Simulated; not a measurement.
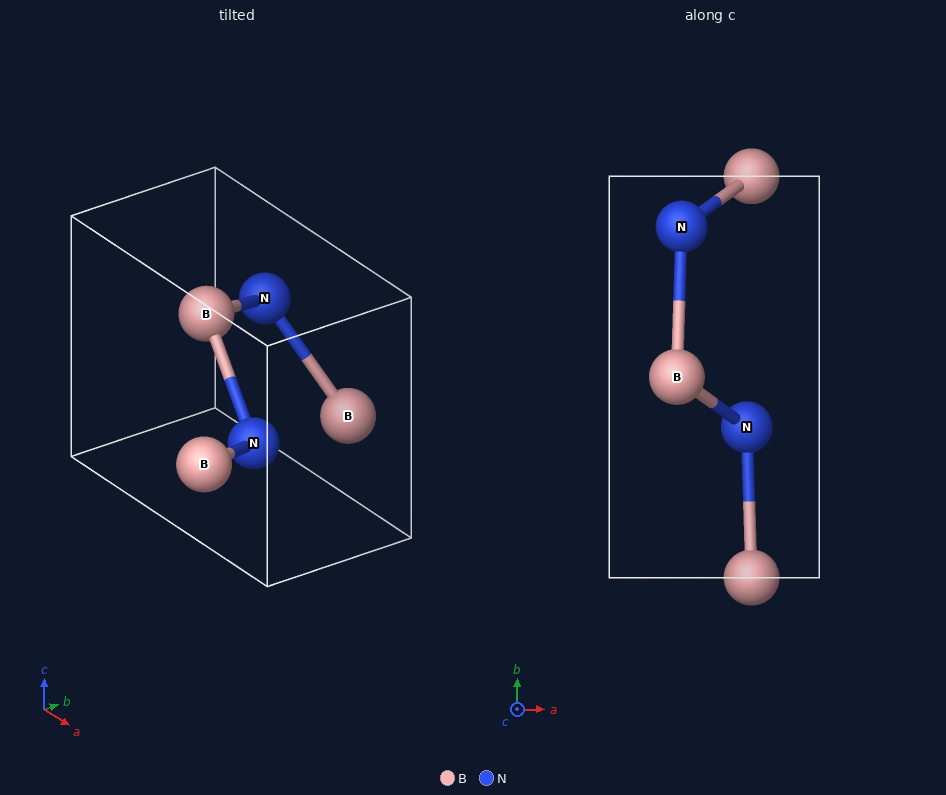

The figure gives a ball-and-stick picture of the atoms, viewed slightly off an axis and along the c axis. The parallelepiped is the conventional unit cell.

BN, space group P2_1 (No. 4), a = 2.55 Å, b = 4.22 Å, c = 2.55 Å, α = 90.00°, β = 120.00°, γ = 90.00°.

Method used: DFT PBE, scalar-relativistic, plane waves, PAW. It ran with E_cut = 420 eV, k-points about 0.25 Å⁻¹ apart, Gaussian smearing of 0.05 eV, no spin polarisation.

Does it come out as a metal, or with a gap?

An insulator at this level, with a gap of 5.18 eV on the k-mesh (the true edges may lie between mesh points, so the gap can be somewhat smaller).

Give the pressure and its sign.

The computed pressure is 0.0 GPa, close to zero. The stress isn't hydrostatic: its largest component is 1.0 GPa in size.

It goes back to a structure listed in the Materials Project. The cell was then strained or its atoms displaced on purpose. It went into a calculation with the program.

Run time: the PBE single point behind this (4 atoms in its input) took 4.2 s on 2 threads of Intel Xeon Platinum 8259CL (Skylake/Cascade Lake), with a peak memory of 0.45 GiB. The host was shared with other jobs. The program was a development build.
